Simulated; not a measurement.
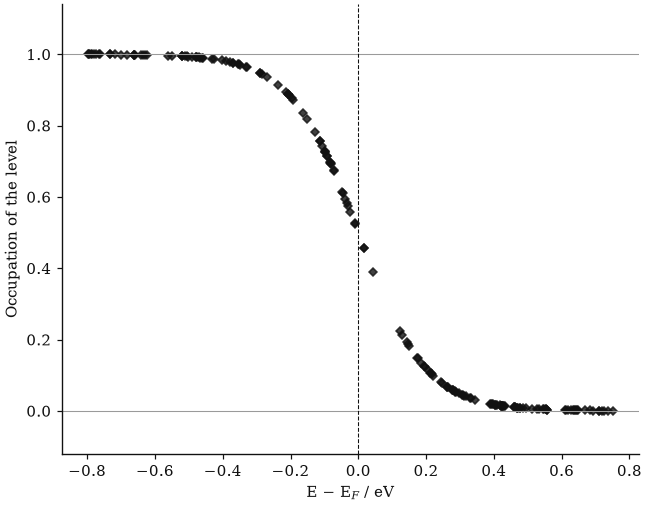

Occupations of the one-electron levels of the k mesh against their energy, from a run on Ti₃Nb, space group P1 (No. 1), 4 atoms in the cell, with the program.

Name the smearing function and its width.

Answer. Fermi-Dirac smearing with a width of 0.1 eV. The occupations stay between 0 and 1 and have long exponential tails; the slope at the Fermi level is 1/(4 × width).

The run behind this (4 atoms in its input) needed 17 s of wall time on one thread of Intel Xeon Platinum 8259CL (Skylake/Cascade Lake). The host was shared, and the program was a development build.
